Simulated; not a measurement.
# Run report: NiSe, density-of-states calculation (part 2 of 4)

Continued. System: NiSe (P6₃/mmc, 4 atoms in the cell). Method: DFT HSE06 form with screening 0.1 1/A, scalar-relativistic, plane waves, PAW, spin-polarised; cutoff 420 eV, 6×6×4 k-mesh, Gaussian smearing of 0.05 eV, collinear spins. The structure derives from an entry of the Crystallography Open Database.

Geometry of the input (Å; fractional positions):
```
3.7040  0.0000  0.0000
-1.8520  3.2078  0.0000
0.0000  0.0000  5.2333
Ni 0.0000  0.0000  0.0000
Ni 0.0000  0.0000  0.5000
Se 0.3333  0.6667  0.2500
Se 0.6667  0.3333  0.7500
```

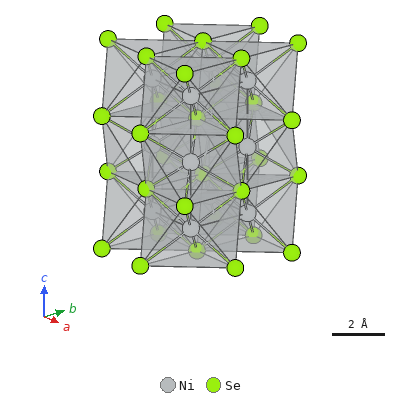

Figure 1. The input geometry (polyhedral view of the cell of the calculation, seen slightly off an axis; polyhedra are completed across the faces of the cell). An atom can appear more than once, as a periodic image.

**Output, continued**
```
SCF iter   1: F=—  HF=-22617.325216 eV  |F-HF|=—  |Δ(HF+E_count)|=         —  Δρ=2.80e-2 (↑2.80e-2 ↓2.31e-2)  dr2=1.32e0  dr2_m=4.47e-3  M=0.501 μB ∫|m|=0.506 μB  β_m=0.30  ethr=1.81e-3  ⟨swp⟩=2.3  Hψ=8075  notcnv=0
preconditioner: auto → none  [insulator: Δε(μ)=0.204 eV  Ē_g=15.000 eV  σ=0.050 eV  W_gap=0.85  n_scr=22 (ndim 8)  ℏωp=26.6 eV  f_vac=0.021  D(μ)=0.72/eV (n_scr^D=2)]
SCF iter   2: F=—  HF=-22617.300577 eV  |F-HF|=—  |Δ(HF+E_count)|=   2.46e-2  Δρ=2.72e-2 (↑1.76e-2 ↓2.72e-2)  dr2=9.13e-1  dr2_m=1.38e-2  M=0.528 μB ∫|m|=0.533 μB  β_m=0.23  ethr=1.81e-3  ⟨swp⟩=3.1  Hψ=4945  notcnv=0
SCF iter   3: F=—  HF=-22617.146795 eV  |F-HF|=—  |Δ(HF+E_count)|=   1.54e-1  Δρ=5.26e-3 (↑5.26e-3 ↓3.27e-3)  dr2=2.87e-2  dr2_m=5.82e-3  M=0.514 μB ∫|m|=0.519 μB  β_m=0.48  ethr=1.28e-3  ⟨swp⟩=3.0  Hψ=4286  notcnv=0
SCF iter   4: F=—  HF=-22617.142379 eV  |F-HF|=—  |Δ(HF+E_count)|=   4.42e-3  Δρ=8.70e-4 (↑8.70e-4 ↓6.62e-4)  dr2=1.74e-2  dr2_m=2.23e-4  M=0.514 μB ∫|m|=0.520 μB  β_m=0.70  ethr=1.84e-5  ⟨swp⟩=3.0  Hψ=5106  notcnv=0
SCF iter   5: F=—  HF=-22617.142176 eV  |F-HF|=—  |Δ(HF+E_count)|=   2.03e-4  Δρ=4.88e-4 (↑4.88e-4 ↓1.68e-4)  dr2=1.25e-4  dr2_m=4.35e-5  M=0.514 μB ∫|m|=0.520 μB  β_m=0.61  ethr=4.13e-7  ⟨swp⟩=4.0  Hψ=5286  notcnv=0
SCF iter   6: F=—  HF=-22617.142039 eV  |F-HF|=—  |Δ(HF+E_count)|=   1.37e-4  Δρ=1.87e-4 (↑6.34e-5 ↓1.87e-4)  dr2=1.23e-5  dr2_m=5.54e-6  M=0.514 μB ∫|m|=0.520 μB  β_m=0.70  ethr=1.84e-7  ⟨swp⟩=3.0  Hψ=4280  notcnv=0
SCF iter   7: F=—  HF=-22617.142034 eV  |F-HF|=—  |Δ(HF+E_count)|=   4.54e-6  Δρ=6.20e-5 (↑1.23e-5 ↓6.20e-5)  dr2=2.74e-6  dr2_m=5.18e-7  M=0.514 μB ∫|m|=0.521 μB  β_m=0.71  ethr=1.80e-8  ⟨swp⟩=3.3  Hψ=4581  notcnv=0
SCF iter   8: F=-22617.142034 eV  HF=-22617.142034 eV  |F-HF|=4.16e-8  |Δ(HF+E_count)|=   6.22e-7  Δρ=9.03e-6 (↑2.77e-6 ↓9.03e-6)  dr2=3.99e-8  dr2_m=7.35e-9  M=0.514 μB ∫|m|=0.521 μB  ethr=4.04e-9  ⟨swp⟩=2.6  Hψ=3896  notcnv=0  defer=6
SCF 2 converged in 8 iterations: F = -22617.142034 eV  dr2 = 3.99e-8
[... from here on the iterations of each SCF are left out, up to the last one ...]
hybrid outer 1: dexx = +5.056e-2 eV, tail = 1.05e-1 eV
Exchange kernel: α = 0.2500, screened, ω = 0.1000 Å⁻¹, Wigner–Seitz truncation, v(0) = 3937.2112 eV·Å³, q-mesh 6×6×4, nearest image of the exchange supercell L = 20.93 Å, pair-density grid 15×15×24, without the augmentation charges, whose exchange is taken in its separable form by FFT convolution over the k-point mesh (sized by the pseudopotential files, 24×24×36 at the most), smooth part of the exact exchange by density-matrix convolution
Frozen-core exchange: fock
preconditioner: auto → none  [insulator: Δε(μ)=0.146 eV  Ē_g=14.801 eV  σ=0.050 eV  W_gap=0.53  n_scr=22 (ndim 8)  ℏωp=26.6 eV  f_vac=0.021  D(μ)=0.38/eV (n_scr^D=0)]
SCF 3 converged in 7 iterations: F = -22617.207077 eV  dr2 = 3.76e-10
  Residual-converged pass: ⟨swp⟩=2.5  Hψ=3223  notcnv=0  max |occ|·‖R‖ = 2.4e-6 eV (tolerance 2.4e-6 eV)  dr2=3.72e-10  dr2_m=2.60e-10  dr2_onsite=9.17e-10  max |Δocc| = 4.4e-13
hybrid outer 2: dexx = +6.193e-3 eV, tail = 1.75e-2 eV, magnetization grown 1.1341 times (not accepted), Δε = 2.22e-1 eV (about 2.06e-1 eV left of the loop's levels)
Exchange kernel: α = 0.2500, screened, ω = 0.1000 Å⁻¹, Wigner–Seitz truncation, v(0) = 3937.2112 eV·Å³, q-mesh 6×6×4, nearest image of the exchange supercell L = 20.93 Å, pair-density grid 15×15×24, without the augmentation charges, whose exchange is taken in its separable form by FFT convolution over the k-point mesh (sized by the pseudopotential files, 24×24×36 at the most), smooth part of the exact exchange by density-matrix convolution
Frozen-core exchange: fock
preconditioner: auto → none  [insulator: Δε(μ)=0.170 eV  Ē_g=14.803 eV  σ=0.050 eV  W_gap=0.82  n_scr=22 (ndim 8)  ℏωp=26.6 eV  f_vac=0.021  D(μ)=0.71/eV (n_scr^D=2)]
SCF 4 converged in 5 iterations: F = -22617.216619 eV  dr2 = 2.84e-9
  Residual-converged pass: ⟨swp⟩=2.4  Hψ=3163  notcnv=0  max |occ|·‖R‖ = 2.3e-6 eV (tolerance 2.4e-6 eV)  dr2=2.83e-9  dr2_m=2.32e-9  dr2_onsite=4.30e-9  max |Δocc| = 7.7e-13
hybrid outer 3: dexx = +2.320e-3 eV, tail = 7.82e-3 eV, magnetization grown 1.1007 times (not accepted), Δε = 9.27e-2 eV (about 1.29e-1 eV left of the loop's levels), ΔF = 1.27e-17 eV/Å (tail 1.58e-16)
Exchange kernel: α = 0.2500, screened, ω = 0.1000 Å⁻¹, Wigner–Seitz truncation, v(0) = 3937.2112 eV·Å³, q-mesh 6×6×4, nearest image of the exchange supercell L = 20.93 Å, pair-density grid 15×15×24, without the augmentation charges, whose exchange is taken in its separable form by FFT convolution over the k-point mesh (sized by the pseudopotential files, 24×24×36 at the most), smooth part of the exact exchange by density-matrix convolution
Frozen-core exchange: fock
preconditioner: auto → none  [insulator: Δε(μ)=0.117 eV  Ē_g=14.811 eV  σ=0.050 eV  W_gap=0.85  n_scr=22 (ndim 8)  ℏωp=26.6 eV  f_vac=0.021  D(μ)=0.72/eV (n_scr^D=2)]
SCF 5 converged in 5 iterations: F = -22617.220431 eV  dr2 = 5.98e-10
  Residual-converged pass: ⟨swp⟩=2.9  Hψ=3619  notcnv=0  max |occ|·‖R‖ = 2.4e-6 eV (tolerance 2.4e-6 eV)  dr2=5.53e-10  dr2_m=1.09e-10  dr2_onsite=2.54e-10  max |Δocc| = 7.1e-13
hybrid outer 4: dexx = +8.625e-4 eV, tail = 2.65e-3 eV, magnetization grown 1.0612 times (not accepted), Δε = 7.76e-2 eV (about 9.79e-2 eV left of the loop's levels), ΔF = 1.39e-17 eV/Å (tail 1.56e-16)
Exchange kernel: α = 0.2500, screened, ω = 0.1000 Å⁻¹, Wigner–Seitz truncation, v(0) = 3937.2112 eV·Å³, q-mesh 6×6×4, nearest image of the exchange supercell L = 20.93 Å, pair-density grid 15×15×24, without the augmentation charges, whose exchange is taken in its separable form by FFT convolution over the k-point mesh (sized by the pseudopotential files, 24×24×36 at the most), smooth part of the exact exchange by density-matrix convolution
Frozen-core exchange: fock
preconditioner: auto → none  [insulator: Δε(μ)=0.068 eV  Ē_g=14.816 eV  σ=0.050 eV  W_gap=0.66  n_scr=22 (ndim 8)  ℏωp=26.6 eV  f_vac=0.021  D(μ)=1.13/eV (n_scr^D=2)]
SCF 6 converged in 5 iterations: F = -22617.221871 eV  dr2 = 1.59e-9
  Residual-converged pass: ⟨swp⟩=2.4  Hψ=3296  notcnv=0  max |occ|·‖R‖ = 2.4e-6 eV (tolerance 2.4e-6 eV)  dr2=1.65e-9  dr2_m=4.15e-10  dr2_onsite=6.16e-10  max |Δocc| = 4.7e-13
hybrid outer 5: dexx = +4.981e-4 eV, tail = 1.95e-3 eV, magnetization grown 1.0457 times (not accepted), Δε = 3.93e-2 eV (about 6.90e-2 eV left of the loop's levels), ΔF = 1.85e-17 eV/Å (tail 2.63e-16)
Exchange kernel: α = 0.2500, screened, ω = 0.1000 Å⁻¹, Wigner–Seitz truncation, v(0) = 3937.2112 eV·Å³, q-mesh 6×6×4, nearest image of the exchange supercell L = 20.93 Å, pair-density grid 15×15×24, without the augmentation charges, whose exchange is taken in its separable form by FFT convolution over the k-point mesh (sized by the pseudopotential files, 24×24×36 at the most), smooth part of the exact exchange by density-matrix convolution
Frozen-core exchange: fock
preconditioner: auto → Kerker (q_TF=auto, 2.769 Å⁻¹)  [metal: Δε(μ)=0.011 eV  Ē_g=14.819 eV  σ=0.050 eV  W_gap=0.13  n_scr=22 (ndim 8)  ℏωp=26.6 eV  f_vac=0.021  D(μ)=1.85/eV (n_scr^D=20)]
spin=Collinear: Kerker preconditioning applied to the charge; magnetization (m = ρ↑ − ρ↓) channel mixes plain (no charge-response kernel on spin).
preconditioner: auto → none  [insulator: Δε(μ)=0.069 eV  Ē_g=14.814 eV  σ=0.050 eV  W_gap=0.51  n_scr=22 (ndim 8)  ℏωp=26.6 eV  f_vac=0.021  D(μ)=2.01/eV (n_scr^D=22)]
SCF 7 converged in 6 iterations: F = -22617.223072 eV  dr2 = 1.54e-9
  Residual-converged pass: ⟨swp⟩=2.0  Hψ=2337  notcnv=0  max |occ|·‖R‖ = 2.4e-6 eV (tolerance 2.4e-6 eV)  dr2=1.54e-9  dr2_m=3.53e-10  dr2_onsite=3.96e-10  max |Δocc| = 3.6e-13
hybrid outer 6: dexx = +1.415e-3 eV, tail = inf eV, first dr2_mag = 1.13e-3 eV (risen), magnetization grown 1.0660 times (not accepted), Δε = 3.45e-2 eV (about 1.34e-1 eV left of the loop's levels), ΔF = 4.63e-18 eV/Å (tail inf)
Exchange kernel: α = 0.2500, screened, ω = 0.1000 Å⁻¹, Wigner–Seitz truncation, v(0) = 3937.2112 eV·Å³, q-mesh 6×6×4, nearest image of the exchange supercell L = 20.93 Å, pair-density grid 15×15×24, without the augmentation charges, whose exchange is taken in its separable form by FFT convolution over the k-point mesh (sized by the pseudopotential files, 24×24×36 at the most), smooth part of the exact exchange by density-matrix convolution
Frozen-core exchange: fock
preconditioner: auto → none  [insulator: Δε(μ)=0.048 eV  Ē_g=14.830 eV  σ=0.050 eV  W_gap=0.50  n_scr=22 (ndim 8)  ℏωp=26.6 eV  f_vac=0.021  D(μ)=2.25/eV (n_scr^D=22)]
preconditioner: auto → Kerker (q_TF=auto, 2.769 Å⁻¹)  [metal: Δε(μ)=0.021 eV  Ē_g=14.833 eV  σ=0.050 eV  W_gap=0.23  n_scr=22 (ndim 8)  ℏωp=26.6 eV  f_vac=0.021  D(μ)=2.50/eV (n_scr^D=22)]
spin=Collinear: Kerker preconditioning applied to the charge; magnetization (m = ρ↑ − ρ↓) channel mixes plain (no charge-response kernel on spin).
SCF 8 converged in 8 iterations: F = -22617.227787 eV  dr2 = 4.26e-10
  Residual-converged pass: ⟨swp⟩=3.0  Hψ=3849  notcnv=0  max |occ|·‖R‖ = 2.4e-6 eV (tolerance 2.4e-6 eV)  dr2=4.19e-10  dr2_m=1.44e-9  dr2_onsite=9.51e-10  max |Δocc| = 2.6e-11
hybrid outer 7: dexx = +7.410e-3 eV, tail = inf eV, first dr2_mag = 5.70e-3 eV (risen), magnetization grown 1.1483 times (not accepted), Δε = 7.27e-2 eV (about 1.44e1 eV left of the loop's levels), ΔF = 4.63e-18 eV/Å (tail inf)
Exchange kernel: α = 0.2500, screened, ω = 0.1000 Å⁻¹, Wigner–Seitz truncation, v(0) = 3937.2112 eV·Å³, q-mesh 6×6×4, nearest image of the exchange supercell L = 20.93 Å, pair-density grid 15×15×24, without the augmentation charges, whose exchange is taken in its separable form by FFT convolution over the k-point mesh (sized by the pseudopotential files, 24×24×36 at the most), smooth part of the exact exchange by density-matrix convolution
Frozen-core exchange: fock
preconditioner: auto → Kerker (q_TF=auto, 2.769 Å⁻¹)  [metal: Δε(μ)=0.039 eV  Ē_g=14.828 eV  σ=0.050 eV  W_gap=0.39  n_scr=22 (ndim 8)  ℏωp=26.6 eV  f_vac=0.022  D(μ)=2.61/eV (n_scr^D=22)]
spin=Collinear: Kerker preconditioning applied to the charge; magnetization (m = ρ↑ − ρ↓) channel mixes plain (no charge-response kernel on spin).
SCF 9 converged in 9 iterations: F = -22617.246166 eV  dr2 = 5.29e-9
  Residual-converged pass: ⟨swp⟩=3.0  Hψ=3571  notcnv=0  max |occ|·‖R‖ = 2.4e-6 eV (tolerance 2.4e-6 eV)  dr2=5.16e-9  dr2_m=9.55e-11  dr2_onsite=7.30e-9  max |Δocc| = 8.1e-12
hybrid outer 8: dexx = +2.363e-2 eV, tail = inf eV, first dr2_mag = 1.99e-2 eV (risen), magnetization grown 1.2413 times (not accepted), Δε = 1.73e-1 eV (about 3.43e1 eV left of the loop's levels), ΔF = 2.78e-17 eV/Å (tail inf)
Exchange kernel: α = 0.2500, screened, ω = 0.1000 Å⁻¹, Wigner–Seitz truncation, v(0) = 3937.2112 eV·Å³, q-mesh 6×6×4, nearest image of the exchange supercell L = 20.93 Å, pair-density grid 15×15×24, without the augmentation charges, whose exchange is taken in its separable form by FFT convolution over the k-point mesh (sized by the pseudopotential files, 24×24×36 at the most), smooth part of the exact exchange by density-matrix convolution
Frozen-core exchange: fock
preconditioner: auto → none  [insulator: Δε(μ)=0.063 eV  Ē_g=14.865 eV  σ=0.050 eV  W_gap=0.59  n_scr=22 (ndim 8)  ℏωp=26.6 eV  f_vac=0.022  D(μ)=2.17/eV (n_scr^D=22)]
SCF 10 converged in 9 iterations: F = -22617.300397 eV  dr2 = 2.92e-9
  Residual-converged pass: ⟨swp⟩=2.8  Hψ=3573  notcnv=0  max |occ|·‖R‖ = 2.4e-6 eV (tolerance 2.4e-6 eV)  dr2=2.95e-9  dr2_m=3.65e-10  dr2_onsite=8.50e-10  max |Δocc| = 5.7e-12
hybrid outer 9: dexx = +4.712e-2 eV, tail = inf eV, first dr2_mag = 4.37e-2 eV (risen), magnetization grown 1.2914 times (not accepted), Δε = 2.79e-1 eV (about 5.53e1 eV left of the loop's levels), ΔF = 1.16e-17 eV/Å (tail inf)
Exchange kernel: α = 0.2500, screened, ω = 0.1000 Å⁻¹, Wigner–Seitz truncation, v(0) = 3937.2112 eV·Å³, q-mesh 6×6×4, nearest image of the exchange supercell L = 20.93 Å, pair-density grid 15×15×24, without the augmentation charges, whose exchange is taken in its separable form by FFT convolution over the k-point mesh (sized by the pseudopotential files, 24×24×36 at the most), smooth part of the exact exchange by density-matrix convolution
Frozen-core exchange: fock
preconditioner: auto → Kerker (q_TF=auto, 2.769 Å⁻¹)  [metal: Δε(μ)=0.043 eV  Ē_g=14.930 eV  σ=0.050 eV  W_gap=0.44  n_scr=22 (ndim 8)  ℏωp=26.6 eV  f_vac=0.022  D(μ)=2.24/eV (n_scr^D=22)]
spin=Collinear: Kerker preconditioning applied to the charge; magnetization (m = ρ↑ − ρ↓) channel mixes plain (no charge-response kernel on spin).
SCF 11 converged in 10 iterations: F = -22617.435590 eV  dr2 = 7.01e-9
  Residual-converged pass: ⟨swp⟩=3.0  Hψ=4236  notcnv=0  max |occ|·‖R‖ = 2.4e-6 eV (tolerance 2.4e-6 eV)  dr2=7.24e-9  dr2_m=1.14e-9  dr2_onsite=2.25e-9  max |Δocc| = 7.7e-11
hybrid outer 10: dexx = +1.193e-1 eV, tail = inf eV, first dr2_mag = 1.71e-1 eV (risen), magnetization grown 1.3544 times (not accepted), Δε = 4.54e-1 eV (about 9.01e1 eV left of the loop's levels), ΔF = 2.78e-17 eV/Å (tail inf)
Exchange kernel: α = 0.2500, screened, ω = 0.1000 Å⁻¹, Wigner–Seitz truncation, v(0) = 3937.2112 eV·Å³, q-mesh 6×6×4, nearest image of the exchange supercell L = 20.93 Å, pair-density grid 15×15×24, without the augmentation charges, whose exchange is taken in its separable form by FFT convolution over the k-point mesh (sized by the pseudopotential files, 24×24×36 at the most), smooth part of the exact exchange by density-matrix convolution
Frozen-core exchange: fock
preconditioner: auto → Kerker (q_TF=auto, 2.769 Å⁻¹)  [metal: Δε(μ)=0.034 eV  Ē_g=15.041 eV  σ=0.050 eV  W_gap=0.37  n_scr=22 (ndim 8)  ℏωp=26.6 eV  f_vac=0.021  D(μ)=2.99/eV (n_scr^D=22)]
spin=Collinear: Kerker preconditioning applied to the charge; magnetization (m = ρ↑ − ρ↓) channel mixes plain (no charge-response kernel on spin).
SCF 12 converged in 10 iterations: F = -22617.600588 eV  dr2 = 6.21e-9
  Residual-converged pass: ⟨swp⟩=3.0  Hψ=4261  notcnv=0  max |occ|·‖R‖ = 2.4e-6 eV (tolerance 2.4e-6 eV)  dr2=6.92e-9  dr2_m=4.12e-11  dr2_onsite=6.62e-9  max |Δocc| = 9.7e-11
hybrid outer 11: dexx = +4.713e-2 eV, tail = inf eV, magnetization grown 1.1635 times (not accepted), Δε = 4.45e-1 eV (about 1.58e0 eV left of the loop's levels), ΔF = 4.39e-17 eV/Å (tail inf)
Exchange kernel: α = 0.2500, screened, ω = 0.1000 Å⁻¹, Wigner–Seitz truncation, v(0) = 3937.2112 eV·Å³, q-mesh 6×6×4, nearest image of the exchange supercell L = 20.93 Å, pair-density grid 15×15×24, without the augmentation charges, whose exchange is taken in its separable form by FFT convolution over the k-point mesh (sized by the pseudopotential files, 24×24×36 at the most), smooth part of the exact exchange by density-matrix convolution
Frozen-core exchange: fock
preconditioner: auto → none  [insulator: Δε(μ)=0.049 eV  Ē_g=15.124 eV  σ=0.050 eV  W_gap=0.51  n_scr=22 (ndim 8)  ℏωp=26.6 eV  f_vac=0.021  D(μ)=2.30/eV (n_scr^D=22)]
SCF 13 converged in 10 iterations: F = -22617.695165 eV  dr2 = 9.94e-10
  Residual-converged pass: ⟨swp⟩=3.2  Hψ=3729  notcnv=0  max |occ|·‖R‖ = 2.4e-6 eV (tolerance 2.4e-6 eV)  dr2=9.81e-10  dr2_m=2.12e-10  dr2_onsite=5.01e-9  max |Δocc| = 2.1e-11
hybrid outer 12: dexx = +6.186e-2 eV, tail = inf eV, first dr2_mag = 1.24e-1 eV (risen), magnetization grown 1.1500 times (not accepted), Δε = 4.02e-1 eV (about 1.52e0 eV left of the loop's levels), ΔF = 2.31e-17 eV/Å (tail inf)
Exchange kernel: α = 0.2500, screened, ω = 0.1000 Å⁻¹, Wigner–Seitz truncation, v(0) = 3937.2112 eV·Å³, q-mesh 6×6×4, nearest image of the exchange supercell L = 20.93 Å, pair-density grid 15×15×24, without the augmentation charges, whose exchange is taken in its separable form by FFT convolution over the k-point mesh (sized by the pseudopotential files, 24×24×36 at the most), smooth part of the exact exchange by density-matrix convolution
Frozen-core exchange: fock
preconditioner: auto → Kerker (q_TF=auto, 2.769 Å⁻¹)  [metal: Δε(μ)=0.021 eV  Ē_g=15.245 eV  σ=0.050 eV  W_gap=0.23  n_scr=22 (ndim 8)  ℏωp=26.6 eV  f_vac=0.022  D(μ)=3.55/eV (n_scr^D=34)]
spin=Collinear: Kerker preconditioning applied to the charge; magnetization (m = ρ↑ − ρ↓) channel mixes plain (no charge-response kernel on spin).
preconditioner: auto → none  [insulator: Δε(μ)=0.069 eV  Ē_g=15.295 eV  σ=0.050 eV  W_gap=0.55  n_scr=22 (ndim 8)  ℏωp=26.6 eV  f_vac=0.022  D(μ)=1.93/eV (n_scr^D=20)]
SCF 14 converged in 9 iterations: F = -22617.802523 eV  dr2 = 1.06e-9
  Residual-converged pass: ⟨swp⟩=2.6  Hψ=3463  notcnv=0  max |occ|·‖R‖ = 2.4e-6 eV (tolerance 2.4e-6 eV)  dr2=1.08e-9  dr2_m=1.52e-9  dr2_onsite=8.96e-10  max |Δocc| = 9.8e-12
hybrid outer 13: dexx = +4.363e-2 eV, tail = inf eV, magnetization grown 1.1024 times (not accepted), Δε = 3.71e-1 eV (about 1.78e1 eV left of the loop's levels), ΔF = 3.70e-17 eV/Å (tail inf)
```

The run behind this (4 atoms in its input) took 3 min (wall time) on 4 threads of Arm Neoverse V2, with a peak memory of 2 GiB. Launch command: `dft run input.yaml --threads 4 --pin off --max-ram 8192MiB --backend cpu --events-out ev --progress --plain --runs-dir out`. The host was shared with other jobs. The program was a development build.
